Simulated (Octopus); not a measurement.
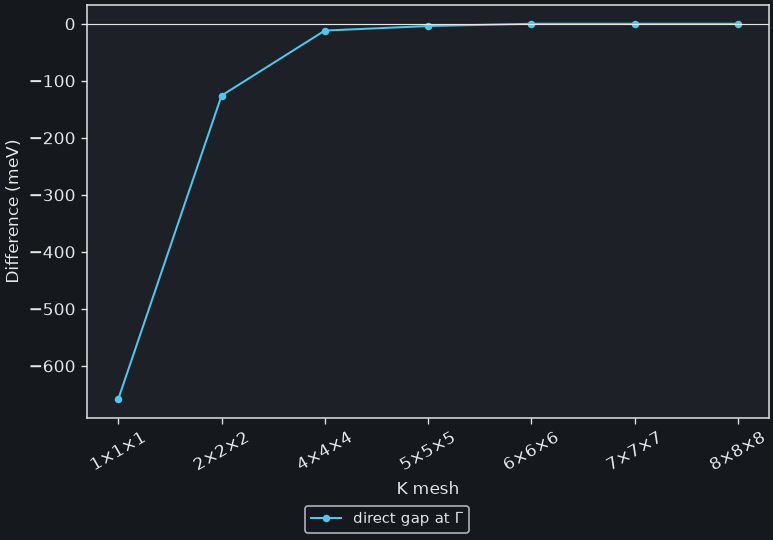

Gaps of zincblende ZnSe, space group F-43m (No. 216), 2 atoms in the primitive cell (cubic a = 5.668 Å) as the k mesh is raised, all else fixed. The plot shows differences from the last run. Method: PBE with D3M(BJ) dispersion, pseudodojo_pbe (PseudoDojo 0.5, PBE), no spin polarisation, no spin-orbit coupling, fixed occupations (Octopus 16.4).

Question: How well are these gaps converged with the k mesh?

Answer: The direct gap at Γ starts −658 meV from the last run and stays within 10 meV of it from 5×5×5 on.

| k mesh | direct gap at Γ (eV) |
| --- | --- |
| 1×1×1 | 0.632 |
| 2×2×2 | 1.164 |
| 4×4×4 | 1.278 |
| 5×5×5 | 1.286 |
| 6×6×6 | 1.290 |
| 7×7×7 | 1.290 |
| 8×8×8 | 1.290 |

Spin-orbit coupling is left out, which matters for Se. LDA, GGA and most meta-GGA functionals understate gaps.

Run times: 7 timed runs behind this took 6.7 s to 3.5 min of wall time each (median 66 s), on one thread of Intel Xeon Platinum 8488C (Sapphire Rapids). Launch command: `OMP_NUM_THREADS=1 octopus > out.log`. The hosts were shared with other jobs.
